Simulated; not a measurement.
System: P$_{4}$Ru.

Space group P2_1/c; not relaxed (largest force 0.3 eV/Å); the calculation finds a residual pressure of about 2 GPa at this fixed cell. The cell comes from a database of computed structures, not from a measurement.

```
P Ru
1.0
     4.69305    0.00000    0.00000
     0.00000    4.68576    0.00000
    -1.17278    0.00000    7.02448
P Ru
8 2
Direct
  0.78408 0.80919 0.25156
  0.21592 0.30919 0.24844
  0.21592 0.19081 0.74844
  0.78408 0.69081 0.75156
  0.62005 0.35116 0.91094
  0.37995 0.85116 0.58906
  0.37995 0.64884 0.08906
  0.62005 0.14884 0.41094
  0.00000 0.50000 0.50000
  0.00000 0.00000 0.00000
```

Computed with an electronic-structure code, DFT PBE, scalar-relativistic, plane waves, PAW.

Question: What makes up the frontier states of this crystal?

Answer: It is gapped, with a Kohn–Sham gap of 0.79 eV on the k-point mesh.
- The top of the valence band: Ru 4d (50 %) and P 3p (45 %) by Löwdin projection on a minimal orbital set; in space P about 55 % and Ru about 45 %.
- The bottom of the conduction band: P 3p (40 %), Ru 4d (40 %) and P 3s (15 %) by Löwdin projection on a minimal orbital set; in space P about 60 % and Ru about 40 %.

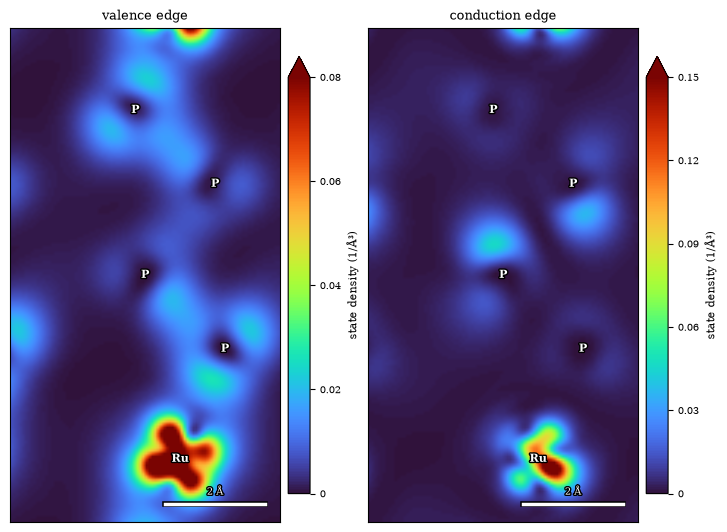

Computed densities of these states (windows −0.6 to 0.0 eV and +0.8 to +1.4 eV about the valence-band maximum) on the (101) plane of the conventional cell.

In a PAW calculation such maps are meaningful between the atoms, not at the nuclei.

The run took 50 s on 2 threads of Arm Neoverse V1, with other jobs on the host, peak memory 0.98 GiB.
